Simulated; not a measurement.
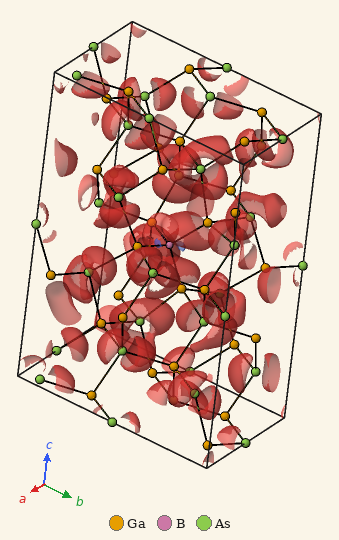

The picture shows: B on an arsenic site in GaAs (48-site supercell, charge −1 at the neutral defect's positions). Change of density from the neutral defect, for each electron added, positive where density is gained: red surfaces at +0.002 and blue ones at −0.002 1/Å³, in the supercell (defect at the centre) seen slightly off an axis (the regions close to the nuclei are left out). Cores are masked to 0.8 Å (Ga), 0.7 Å (B) and 0.8 Å (As).

Host space group P6_3mc; k mesh 2×2×2, Gaussian smearing of 0.05 eV; spin-polarised; the charge is compensated by a uniform background, with no correction for the cell's size. The host cell comes from a database of computed structures, not from a measurement. The defect started at one place with small seeded moments; other sites and spin states weren't tried.

These are results of an electronic-structure code, DFT PBE, scalar-relativistic, plane waves, PAW, not measurements.

In a PAW calculation such maps are meaningful between the atoms, not at the nuclei.

> Does the defect hold the charge?

The map is the change of the whole density, so it holds the host's screening as well as the carrier: under 10 % of it stands above the even share that like atoms far from the site hold, and about 10 % lies on the five atoms within 2.1 Å of the site, out of 48.
Shares are sums over atomic cells sized by the Bader volumes.
Neither charge state keeps a moment in this calculation; in the one with an odd electron count both spins share partly filled bands, which isn't shown to be the ground state.
The charged cell has no gap at its Fermi level and the moment changes by less than the charge: the charge is exchanged largely with partly filled bands or levels, so in this small cell it isn't a clean charge state of the defect, whatever the isolated defect does.
The neutral cell has no gap at its Fermi level: its highest electrons sit in a partly filled band, so moments needn't be whole; PBE's narrow gaps, its spreading of carriers and the small cell can add to this.

Run times: 4 timed runs behind this (inputs of 48 atoms) needed 27 s to 8.7 min of wall time each, on 8 threads of Arm Neoverse V2. Launch command: `dft run input.yaml --threads 8 --pin off --max-ram 16384MiB --backend cpu --events-out ev --progress --plain --runs-dir out`. The machines were shared with other jobs. The program was a development build.
